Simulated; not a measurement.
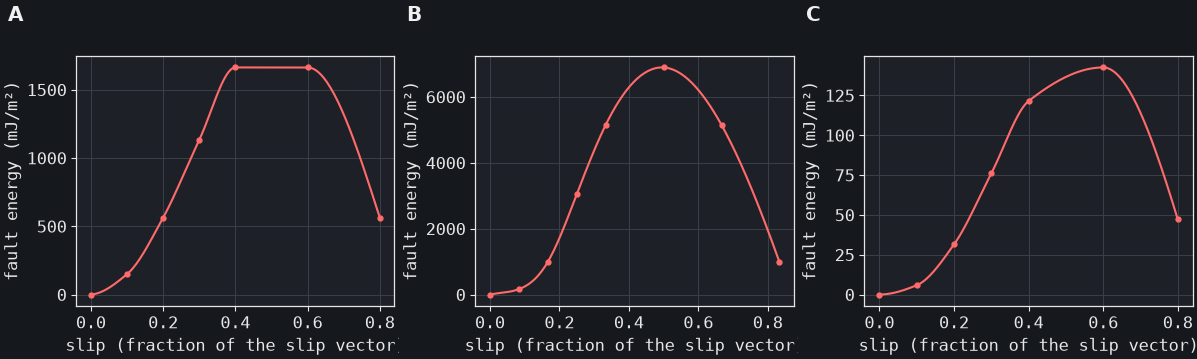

Each panel shows the fault energy against slip for one of these solids: Sn, I4/mmm (No. 139), 27.3 Å³/atom; Ti₂AlC, P6_3/mmc (No. 194), 13.9 Å³/atom; WC, Fm-3m (No. 225), 10.4 Å³/atom.

Computed with an electronic-structure code: rigid slide of a crystal across a plane by tilting cell vector c, one fault a cell, unrelaxed, by plane-wave density functional theory with PAW datasets, free energies less that of the undisturbed cell; scalar-relativistic. Level: r2SCAN, no spin polarisation.

Match the panels to the solids.

A is Ti₂AlC (fault energy from 0.0 mJ/m² to 1662.6 mJ/m²); B is WC (fault energy from 0.0 mJ/m² to 6889.6 mJ/m²); C is Sn (fault energy from 0.0 mJ/m² to 142.5 mJ/m²).

For WC, limits of the calculation: atoms far too close at some points of the scan.

Timing: 18 of the runs behind this (r2SCAN single point; inputs of 4 to 8 atoms) took 14 s to 2.1 min of wall time each (median 94 s), on 2 threads of various AMD EPYC and Intel Xeon processors. The hosts were shared with other jobs. The program was a development build.
